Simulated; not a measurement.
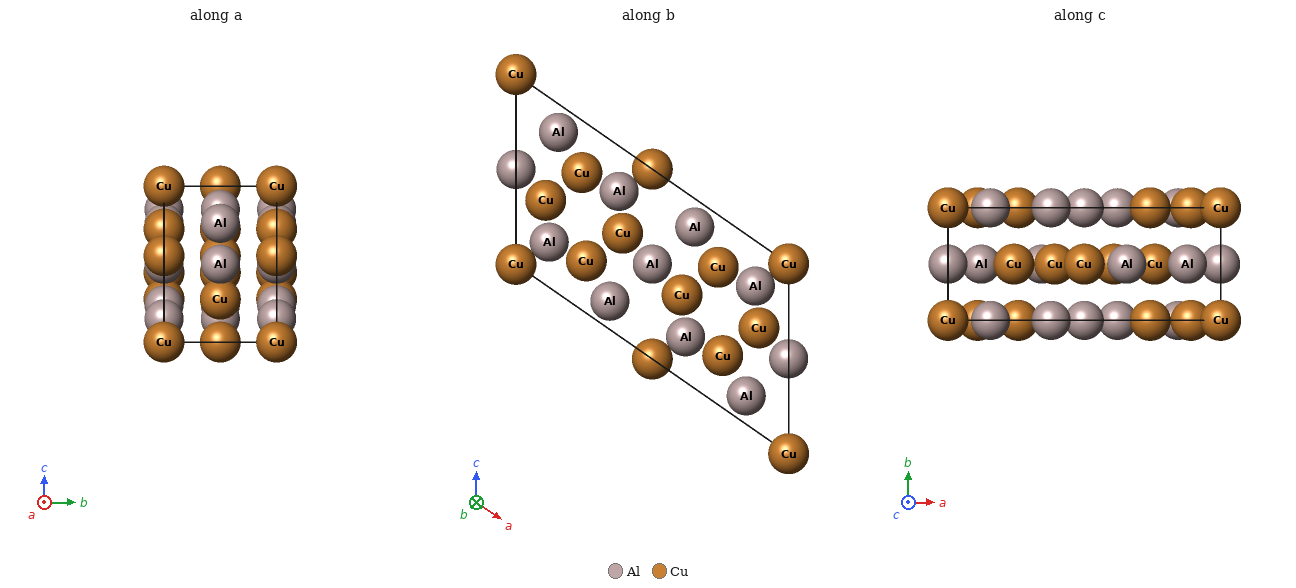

The figure gives a spheres-only picture of the atoms, viewed along the a axis, along the b axis and along the c axis. The lines enclose the conventional unit cell; boundary atoms appear with their images.

Size of the cell: a = 12.096 Å, b = 4.103 Å, c = 6.919 Å, α = 90.00°, β = 124.78°, γ = 90.00°.

The composition is AlCu.

**Which of the Bravais lattices applies?**

Base-centred monoclinic.

**Identify the space group.**

C2/m (No. 12).

Starting structure: a structure based on an entry of the Crystallography Open Database. Earlier steps of the study, as a rule a relaxation of our own, may have changed the cell and positions, so they can lie some per cent off the listed ones. A calculation with the program used it as input.

Run time: a run of the PBE single point behind this (10 atoms in its input) needed 28 s (wall time) on 4 threads of Arm Neoverse V2, with a peak memory of 1.3 GiB. The host was shared, so the time is rough. The program was a development build.
